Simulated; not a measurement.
# Zn₈HSe₈Br: geometry relaxation (part 1 of 3)

System: Zn₈HSe₈Br (slab, 18 atoms in the cell).
Method: DFT PBE+D3(BJ), scalar-relativistic, plane waves, PAW, no spin polarisation.

The structure derives from an entry of the Crystallography Open Database. The input holds or restrains some coordinates. Forces given for the steps count only the free coordinates. It belongs to a series of runs on one base structure; here: 1 HBr a cell, inverted, over a bridge Zn-Zn site.

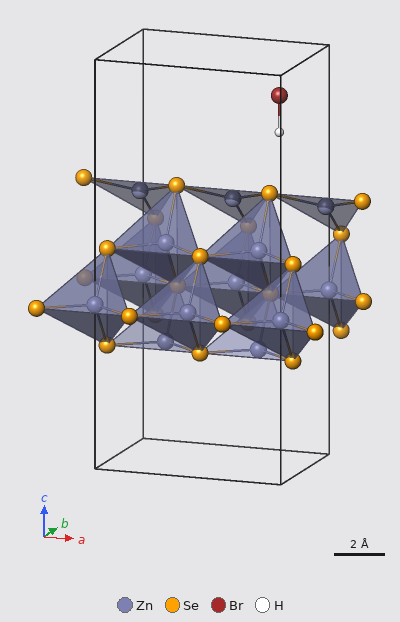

Figure 1. The input geometry (polyhedral view of the cell of the calculation, with the vacuum cut short, seen slightly off an axis; polyhedra are completed across the faces of the cell). An atom can appear more than once, as a periodic image.

**Input file**
```yaml
crystal:
  lattice:
    - [7.9972834977, 0.0, 0.0]
    - [0.0, 5.6549333923, 0.0]
    - [0.0, 0.0, 25.5269626233]
  atoms:
    - { symbol: Zn, position: [0.25, 0.5, 0.3133941205] }
    - { symbol: Zn, position: [0.75, 0.5, 0.3133941205] }
    - { symbol: Se, position: [0.5, 0.25, 0.3133941205] }
    - { symbol: Se, position: [0.0, 0.25, 0.3133941205] }
    - { symbol: Zn, position: [0.5, 0.0, 0.3917160464] }
    - { symbol: Zn, position: [0.0, 0.0, 0.3917160464] }
    - { symbol: Se, position: [0.75, 0.75, 0.3917160464] }
    - { symbol: Se, position: [0.25, 0.75, 0.3917160464] }
    - { symbol: Zn, position: [0.75, 0.5049888707, 0.4739649016] }
    - { symbol: Zn, position: [0.25, 0.5049888707, 0.4739649016] }
    - { symbol: Se, position: [0.0, 0.2536586109, 0.4702878527] }
    - { symbol: Se, position: [0.5, 0.2536586109, 0.4702878527] }
    - { symbol: Zn, position: [0.0, -0.0679506824, 0.5310386817] }
    - { symbol: Zn, position: [0.5, -0.0679506824, 0.5310386817] }
    - { symbol: Se, position: [0.25, 0.7281468946, 0.5559303388] }
    - { symbol: Se, position: [0.75, 0.7281468946, 0.5559303388] }
    - { symbol: Br, position: [0.75, -0.0679506824, 0.7051451145] }
    - { symbol: H, position: [0.75, -0.0679506824, 0.6452476632] }
basis:
  ecutwfc: 420
kpoints:
  mp_grid: { grid: [2, 3, 1] }
hamiltonian:
  xc: pbe
  dispersion: d3bj
scf:
  occupations: { method: gaussian, width: 0.05 }
output:
  forces: true
  eigenvalues: true
  write_density: true
  write_potential: true
  elf: true
  volumetric_format: npy
relax:
  adjacent_minimum: "off"
  f_tol: 0.04
  max_steps: 100
  constraints: [{ sites: [0, 1, 2, 3, 4, 5, 6, 7] }]
efield:
  axis: 3
  dipole_correction: true
  ramp_width: 0.04
```

Launched with:
```bash
dft run input.yaml --threads 4 --pin off --max-ram 10240MiB --backend cpu --events-out ev --progress --plain --runs-dir out
```

**Log**
```
Engine: dft, x86_64-unknown-linux-gnu
Pseudopotentials: kind: paw
Pseudopotential: Zn, paw, valence charge 12, recommended cutoff 420 eV (normal), Zn.paw
Pseudopotential: Se, paw, valence charge 16, recommended cutoff 420 eV (normal), Se.paw
Pseudopotential: Br, paw, valence charge 7, recommended cutoff 420 eV (normal), Br.paw
Pseudopotential: H, paw, valence charge 1, recommended cutoff 420 eV (normal), H.paw
Functional definition: PBE
  parameter kappa = 0.804
  parameter beta = 0.06672455060314922
  exchange = pbe_x(kappa = kappa, mu = beta*pi^2/3)
  correlation = pbe_c(beta = beta)
Crystal: 18 atoms, lattice volume = 1154.434 Å³
Basis set: ecut = 420 eV, 22641 PW (Γ), exchange–correlation on 108×80×360 points (8 copies of the dense FFT grid, shifted against one another)
Bands: 140, of which v1, the nominal top of the filled ones, is band 116 counted from 1 (115 counted from 0)
Symmetry: 2 space group operations
Space group: Pm (ITA 6), of the structure as read, at distance tolerance 1.0e-4 Å
k-points: 4 of 6 (time reversal used)
Non-local potential: Zn, projectors of the file, l = 0: 2, l = 1: 2, l = 2: 3, l = 3: 1
Non-local potential: Se, projectors of the file, l = 0: 2, l = 1: 2, l = 2: 3, l = 3: 1
Non-local potential: Br, projectors of the file, l = 0: 2, l = 1: 2, l = 2: 2
Non-local potential: H, projectors of the file, l = 0: 2, l = 1: 1
PAW form: soft (Blöchl's): semilocal exchange-correlation on the pseudo side does not see the compensation charge
PAW one-centre angular grid: Zn, 590 points (default); XC on 64 Gauss nodes
PAW one-centre angular grid: Se, 590 points (default); XC on 64 Gauss nodes
PAW one-centre angular grid: Br, 110 points (default); XC on 64 Gauss nodes
PAW one-centre angular grid: H, 110 points (default); XC on 64 Gauss nodes
Initial density: superposition of atomic densities (neutral atoms: chi_scale 0, normalization atom), corrected by the library's trained network
Initial wavefunctions: pseudopotential atomic-orbital guess
Functional: x = pbe(κ = 0.804, μ = 0.2195149727645171), c = pbe(β = 0.06672455060314922)
SCF iter   1: F=—  HF=-73116.648494 eV  |F-HF|=—  |Δ(HF+E_count)|=         —  Δρ=8.83e-4  dr2=7.33e-2  ethr=1.77e-3  p=-0.202 e·Å  D=-3.17e-2 V/Å  ΔV_dip=0.81 eV  dr2_dipole=1.13e-2  V_vac-E_F(+/−)=5.26/4.45 eV  ⟨swp⟩=8.2  Hψ=2546  notcnv=0  defer=39
efield: sawtooth ramp at fractional position 0.9893 (placed from the atoms, in the widest stretch of the axis that holds none; the zero of the levels goes with the place), width 0.0400; the density the first Hamiltonian is built on has a dipole p = -0.202 e·Å; the dipole correction subtracts the counter field D = -3.17e-2 V/Å, which shifts the + side's vacuum level by +0.81 eV against the − side's; the planar-averaged density in the ramp window peaks in size at 2.1e-5 e/Å³
preconditioner: auto → Resta (q_TF=auto, 2.088 Å⁻¹)  ε∞=2.7  [insulator: Δε(μ)=1.363 eV  Ē_g=10.434 eV  σ=0.050 eV  W_gap=1.00  n_scr=178 (ndim 8)  ℏωp=13.5 eV  f_vac=0.621  D(μ)=0.00/eV (n_scr^D=0)  ε∞_Penn≈2.7  vacuum switching on, ρ_ref=7.9e-3 e/Å³]
SCF iter   2: F=—  HF=-73116.632811 eV  |F-HF|=—  |Δ(HF+E_count)|=   1.57e-2  Δρ=6.54e-4  dr2=1.12e-2  ethr=3.16e-5  p=-0.303 e·Å  D=-4.74e-2 V/Å  ΔV_dip=1.21 eV  dr2_dipole=5.40e-4  V_vac-E_F(+/−)=5.68/4.47 eV  ⟨swp⟩=2.0  Hψ=837  notcnv=0  defer=75
SCF iter   3: F=—  HF=-73116.631987 eV  |F-HF|=—  |Δ(HF+E_count)|=   8.24e-4  Δρ=2.63e-4  dr2=1.76e-3  ethr=4.82e-6  p=-0.292 e·Å  D=-4.57e-2 V/Å  ΔV_dip=1.17 eV  dr2_dipole=3.55e-4  V_vac-E_F(+/−)=5.66/4.50 eV  ⟨swp⟩=2.0  Hψ=769  notcnv=0  defer=75
SCF iter   4: F=—  HF=-73116.632636 eV  |F-HF|=—  |Δ(HF+E_count)|=   6.49e-4  Δρ=1.49e-4  dr2=9.14e-4  ethr=7.61e-7  p=-0.312 e·Å  D=-4.89e-2 V/Å  ΔV_dip=1.25 eV  dr2_dipole=3.33e-5  V_vac-E_F(+/−)=5.73/4.48 eV  ⟨swp⟩=2.0  Hψ=819  notcnv=0  defer=75
SCF iter   5: F=—  HF=-73116.632718 eV  |F-HF|=—  |Δ(HF+E_count)|=   8.17e-5  Δρ=5.17e-5  dr2=5.00e-5  ethr=3.94e-7  p=-0.315 e·Å  D=-4.93e-2 V/Å  ΔV_dip=1.26 eV  dr2_dipole=3.59e-8  V_vac-E_F(+/−)=5.76/4.50 eV  ⟨swp⟩=2.0  Hψ=667  notcnv=0  defer=75
SCF iter   6: F=-73116.632773 eV  HF=-73116.632772 eV  |F-HF|=1.19e-6  |Δ(HF+E_count)|=   5.40e-5  Δρ=1.84e-5  dr2=4.20e-6  ethr=1.72e-8  p=-0.317 e·Å  D=-4.97e-2 V/Å  ΔV_dip=1.27 eV  dr2_dipole=4.60e-8  V_vac-E_F(+/−)=5.77/4.50 eV  ⟨swp⟩=25.8  Hψ=6851  notcnv=0
SCF 1 converged in 6 iterations: F = -73116.632773 eV  dr2 = 4.20e-6
  greatest PAW one-centre occupation: 1.000 electrons in one spin orbital (limit 2), on the Se atom at site 11 (counted from 0), in its partial waves of l = 2
relax step   1: F+E_penalty+E_count = -73116.63277299 eV  Δ(F+E_penalty+E_count) = +0.000e0 eV  max|allowed force component| = 1.591e0 eV/Å  Δτ_max = 0.0000 Å  (6 SCF iters, dr2 threshold 4.00e-5 eV, accepted)
Initial density: handed on by an earlier stage of this run
Initial wavefunctions: those handed on with the density
iter 1 solved again at ethr=4.40e-5 eV; its pass at ethr=3.10e-3 eV (dr2=1.02e-1 eV) is discarded
SCF iter   1: F=—  HF=-73116.733302 eV  |F-HF|=—  |Δ(HF+E_count)|=         —  Δρ=3.99e-3  dr2=1.04e-1  ethr=4.40e-5  p=-0.317 e·Å  D=-4.97e-2 V/Å  ΔV_dip=1.27 eV  dr2_dipole=2.21e-4  V_vac-E_F(+/−)=5.77/4.50 eV  ⟨swp⟩=2.0  Hψ=2109  notcnv=0  defer=60
efield: sawtooth ramp at fractional position 0.9893 (handed on by an earlier solve), width 0.0400; the density the first Hamiltonian is built on has a dipole p = -0.317 e·Å; the dipole correction subtracts the counter field D = -4.97e-2 V/Å, which shifts the + side's vacuum level by +1.27 eV against the − side's; the planar-averaged density in the ramp window peaks in size at 8.4e-6 e/Å³
preconditioner: auto → Resta (q_TF=auto, 2.088 Å⁻¹)  ε∞=2.7  [insulator: Δε(μ)=1.409 eV  Ē_g=10.475 eV  σ=0.050 eV  W_gap=1.00  n_scr=178 (ndim 8)  ℏωp=13.5 eV  f_vac=0.622  D(μ)=0.00/eV (n_scr^D=0)  ε∞_Penn≈2.7  vacuum switching on, ρ_ref=8.0e-3 e/Å³]
SCF iter   2: F=—  HF=-73116.712769 eV  |F-HF|=—  |Δ(HF+E_count)|=   2.05e-2  Δρ=1.77e-3  dr2=1.45e-2  ethr=4.40e-5  p=-0.292 e·Å  D=-4.57e-2 V/Å  ΔV_dip=1.17 eV  dr2_dipole=1.16e-4  V_vac-E_F(+/−)=5.67/4.50 eV  ⟨swp⟩=3.0  Hψ=784  notcnv=0  defer=60
SCF iter   3: F=—  HF=-73116.711921 eV  |F-HF|=—  |Δ(HF+E_count)|=   8.49e-4  Δρ=4.80e-4  dr2=1.44e-3  ethr=6.25e-6  p=-0.319 e·Å  D=-5.00e-2 V/Å  ΔV_dip=1.28 eV  dr2_dipole=7.41e-5  V_vac-E_F(+/−)=5.77/4.49 eV  ⟨swp⟩=2.5  Hψ=803  notcnv=0  defer=60
SCF iter   4: F=—  HF=-73116.712138 eV  |F-HF|=—  |Δ(HF+E_count)|=   2.17e-4  Δρ=8.59e-5  dr2=3.55e-4  ethr=6.22e-7  p=-0.313 e·Å  D=-4.90e-2 V/Å  ΔV_dip=1.25 eV  dr2_dipole=1.32e-4  V_vac-E_F(+/−)=5.76/4.51 eV  ⟨swp⟩=3.0  Hψ=848  notcnv=0  defer=61
SCF iter   5: F=-73116.712092 eV  HF=-73116.712099 eV  |F-HF|=6.95e-6  |Δ(HF+E_count)|=   3.89e-5  Δρ=3.93e-5  dr2=3.33e-5  ethr=4.31e-8  p=-0.320 e·Å  D=-5.02e-2 V/Å  ΔV_dip=1.28 eV  dr2_dipole=5.98e-6  V_vac-E_F(+/−)=5.78/4.50 eV  ⟨swp⟩=20.5  Hψ=6512  notcnv=0
SCF 2 converged in 5 iterations: F = -73116.712092 eV  dr2 = 3.33e-5
relax step   2: F+E_penalty+E_count = -73116.71209193 eV  Δ(F+E_penalty+E_count) = -7.932e-2 eV  max|allowed force component| = 2.106e-1 eV/Å  Δτ_max = 0.1941 Å  (5 SCF iters, dr2 threshold 1.00e-4 eV, accepted)
[... from here on the SCF iterations and repeated set-up lines of each step are left out, up to the last step ...]
SCF 3 converged in 7 iterations: F = -73116.727948 eV  dr2 = 2.97e-7
relax step   3: F+E_penalty+E_count = -73116.72794850 eV  Δ(F+E_penalty+E_count) = -1.586e-2 eV  max|allowed force component| = 8.678e-2 eV/Å  Δτ_max = 0.1947 Å  (7 SCF iters, dr2 threshold 2.77e-6 eV, accepted)
SCF 4 converged in 8 iterations: F = -73116.735765 eV  dr2 = 2.66e-8
relax step   4: F+E_penalty+E_count = -73116.73576525 eV  Δ(F+E_penalty+E_count) = -7.817e-3 eV  max|allowed force component| = 2.367e-1 eV/Å  Δτ_max = 0.1507 Å  (8 SCF iters, accepted)
SCF 5 converged in 6 iterations: F = -73116.732201 eV  dr2 = 3.55e-7
relax step   5: F+E_penalty+E_count = -73116.73220068 eV  Δ(F+E_penalty+E_count) = +3.565e-3 eV  max|allowed force component| = 7.982e-1 eV/Å  Δτ_max = 0.1937 Å  (6 SCF iters, dr2 threshold 9.52e-6 eV, rejected (line search))
SCF 6 converged in 7 iterations: F = -73116.753184 eV  dr2 = 4.73e-8
relax step   6: F+E_penalty+E_count = -73116.75318391 eV  Δ(F+E_penalty+E_count) = -1.742e-2 eV  max|allowed force component| = 2.173e-1 eV/Å  Δτ_max = 0.0944 Å  (7 SCF iters, accepted)
SCF 7 converged in 5 iterations: F = -73116.760032 eV  dr2 = 4.57e-6
relax step   7: F+E_penalty+E_count = -73116.76003202 eV  Δ(F+E_penalty+E_count) = -6.848e-3 eV  max|allowed force component| = 1.271e-1 eV/Å  Δτ_max = 0.1000 Å  (5 SCF iters, dr2 threshold 3.98e-5 eV, accepted)
SCF 8 converged in 5 iterations: F = -73116.765913 eV  dr2 = 4.80e-6
relax step   8: F+E_penalty+E_count = -73116.76591333 eV  Δ(F+E_penalty+E_count) = -5.881e-3 eV  max|allowed force component| = 6.202e-2 eV/Å  Δτ_max = 0.1500 Å  (5 SCF iters, dr2 threshold 5.53e-6 eV, accepted)
SCF 9 converged in 7 iterations: F = -73116.770288 eV  dr2 = 5.98e-8
relax step   9: F+E_penalty+E_count = -73116.77028774 eV  Δ(F+E_penalty+E_count) = -4.374e-3 eV  max|allowed force component| = 1.855e-1 eV/Å  Δτ_max = 0.1968 Å  (7 SCF iters, accepted)
SCF 10 converged in 6 iterations: F = -73116.775127 eV  dr2 = 1.91e-7
relax step  10: F+E_penalty+E_count = -73116.77512690 eV  Δ(F+E_penalty+E_count) = -4.839e-3 eV  max|allowed force component| = 1.828e-1 eV/Å  Δτ_max = 0.1955 Å  (6 SCF iters, dr2 threshold 8.19e-6 eV, accepted)
SCF 11 converged in 4 iterations: F = -73116.782768 eV  dr2 = 1.82e-5
relax step  11: F+E_penalty+E_count = -73116.78276772 eV  Δ(F+E_penalty+E_count) = -7.641e-3 eV  max|allowed force component| = 1.050e-1 eV/Å  Δτ_max = 0.1951 Å  (4 SCF iters, dr2 threshold 3.24e-5 eV, accepted)
SCF 12 converged in 6 iterations: F = -73116.789741 eV  dr2 = 1.61e-7
relax step  12: F+E_penalty+E_count = -73116.78974077 eV  Δ(F+E_penalty+E_count) = -6.973e-3 eV  max|allowed force component| = 3.476e-2 eV/Å  Δτ_max = 0.1943 Å  (6 SCF iters, dr2 threshold 3.63e-6 eV, accepted)
SCF 13 converged in 2 iterations: F = -73116.789741 eV  dr2 = 3.31e-8
relax step  13: F+E_penalty+E_count = -73116.78974089 eV  Δ(F+E_penalty+E_count) = -1.121e-7 eV  max|allowed force component| = 3.473e-2 eV/Å  Δτ_max = 0.0000 Å  (2 SCF iters, accepted)
SCF 14 converged in 8 iterations: F = -73116.796299 eV  dr2 = 1.23e-8
relax step  14: F+E_penalty+E_count = -73116.79629941 eV  Δ(F+E_penalty+E_count) = -6.559e-3 eV  max|allowed force component| = 8.257e-2 eV/Å  Δτ_max = 0.1950 Å  (8 SCF iters, accepted)
SCF 15 converged in 5 iterations: F = -73116.802864 eV  dr2 = 3.08e-6
relax step  15: F+E_penalty+E_count = -73116.80286427 eV  Δ(F+E_penalty+E_count) = -6.565e-3 eV  max|allowed force component| = 3.189e-2 eV/Å  Δτ_max = 0.1950 Å  (5 SCF iters, dr2 threshold 6.81e-6 eV, accepted)
SCF 16 converged in 3 iterations: F = -73116.802867 eV  dr2 = 7.96e-8
relax step  16: F+E_penalty+E_count = -73116.80286725 eV  Δ(F+E_penalty+E_count) = -2.979e-6 eV  max|allowed force component| = 3.190e-2 eV/Å  Δτ_max = 0.0000 Å  (3 SCF iters, accepted)
SCF 17 converged in 8 iterations: F = -73116.808030 eV  dr2 = 1.25e-8
relax step  17: F+E_penalty+E_count = -73116.80802988 eV  Δ(F+E_penalty+E_count) = -5.163e-3 eV  max|allowed force component| = 4.550e-2 eV/Å  Δτ_max = 0.1941 Å  (8 SCF iters, accepted)
SCF 18 converged in 6 iterations: F = -73116.809748 eV  dr2 = 5.80e-7
relax step  18: F+E_penalty+E_count = -73116.80974813 eV  Δ(F+E_penalty+E_count) = -1.718e-3 eV  max|allowed force component| = 1.449e-2 eV/Å  Δτ_max = 0.1950 Å  (6 SCF iters, dr2 threshold 2.07e-6 eV, accepted)
SCF 19 converged in 3 iterations: F = -73116.809749 eV  dr2 = 3.05e-8
relax step  19: F+E_penalty+E_count = -73116.80974862 eV  Δ(F+E_penalty+E_count) = -4.854e-7 eV  max|allowed force component| = 1.450e-2 eV/Å  Δτ_max = 0.0000 Å  (3 SCF iters, accepted)
SCF iter   1: F=—  HF=-73116.810506 eV  |F-HF|=—  |Δ(HF+E_count)|=         —  Δρ=6.92e-4  dr2=2.75e-3  ethr=7.88e-6  p=-0.216 e·Å  D=-3.39e-2 V/Å  ΔV_dip=0.87 eV  dr2_dipole=8.07e-6  V_vac-E_F(+/−)=5.36/4.50 eV  ⟨swp⟩=5.0  Hψ=1323  notcnv=0  defer=75
efield: sawtooth ramp at fractional position 0.9893 (handed on by an earlier solve), width 0.0400; the density the first Hamiltonian is built on has a dipole p = -0.216 e·Å; the dipole correction subtracts the counter field D = -3.39e-2 V/Å, which shifts the + side's vacuum level by +0.87 eV against the − side's; the planar-averaged density in the ramp window peaks in size at 7.7e-6 e/Å³
preconditioner: auto → Resta (q_TF=auto, 2.088 Å⁻¹)  ε∞=2.7  [insulator: Δε(μ)=1.414 eV  Ē_g=10.475 eV  σ=0.050 eV  W_gap=1.00  n_scr=178 (ndim 8)  ℏωp=13.5 eV  f_vac=0.620  D(μ)=0.00/eV (n_scr^D=0)  ε∞_Penn≈2.7  vacuum switching on, ρ_ref=8.0e-3 e/Å³]
SCF iter   2: F=—  HF=-73116.810085 eV  |F-HF|=—  |Δ(HF+E_count)|=   4.21e-4  Δρ=3.48e-4  dr2=6.59e-4  ethr=1.19e-6  p=-0.219 e·Å  D=-3.43e-2 V/Å  ΔV_dip=0.87 eV  dr2_dipole=3.03e-7  V_vac-E_F(+/−)=5.37/4.50 eV  ⟨swp⟩=2.0  Hψ=915  notcnv=0  defer=75
SCF iter   3: F=—  HF=-73116.810038 eV  |F-HF|=—  |Δ(HF+E_count)|=   4.66e-5  Δρ=4.15e-5  dr2=3.05e-5  ethr=2.84e-7  p=-0.220 e·Å  D=-3.45e-2 V/Å  ΔV_dip=0.88 eV  dr2_dipole=3.89e-6  V_vac-E_F(+/−)=5.38/4.50 eV  ⟨swp⟩=3.0  Hψ=784  notcnv=0  defer=75
SCF iter   4: F=—  HF=-73116.810022 eV  |F-HF|=—  |Δ(HF+E_count)|=   1.62e-5  Δρ=1.61e-5  dr2=8.01e-6  ethr=1.32e-8  p=-0.221 e·Å  D=-3.47e-2 V/Å  ΔV_dip=0.89 eV  dr2_dipole=2.34e-6  V_vac-E_F(+/−)=5.38/4.50 eV  ⟨swp⟩=3.0  Hψ=805  notcnv=0  defer=75
SCF iter   5: F=—  HF=-73116.810022 eV  |F-HF|=—  |Δ(HF+E_count)|=   3.76e-7  Δρ=6.39e-6  dr2=4.86e-7  ethr=3.45e-9  p=-0.221 e·Å  D=-3.46e-2 V/Å  ΔV_dip=0.88 eV  dr2_dipole=3.81e-8  V_vac-E_F(+/−)=5.38/4.50 eV  ⟨swp⟩=2.0  Hψ=752  notcnv=0  defer=75
SCF iter   6: F=-73116.810022 eV  HF=-73116.810022 eV  |F-HF|=9.09e-9  |Δ(HF+E_count)|=   2.77e-7  Δρ=2.10e-6  dr2=6.71e-8  ethr=4.31e-11  p=-0.221 e·Å  D=-3.46e-2 V/Å  ΔV_dip=0.88 eV  dr2_dipole=1.60e-9  V_vac-E_F(+/−)=5.38/4.50 eV  ⟨swp⟩=18.5  Hψ=4878  notcnv=0
SCF 20 converged in 6 iterations: F = -73116.810022 eV  dr2 = 6.71e-8
relax step  20: F+E_penalty+E_count = -73116.81002191 eV  Δ(F+E_penalty+E_count) = -2.733e-4 eV  max|allowed force component| = 4.646e-3 eV/Å  Δτ_max = 0.0523 Å  (6 SCF iters, accepted)
```

The PBE+D3(BJ) relaxation behind this (18 atoms in its input) took 13 min on 4 threads of Intel Xeon at 2.5 GHz (Skylake/Cascade Lake), with a peak memory of 2.7 GiB. The host was shared, so the time is rough. The program was a development build.
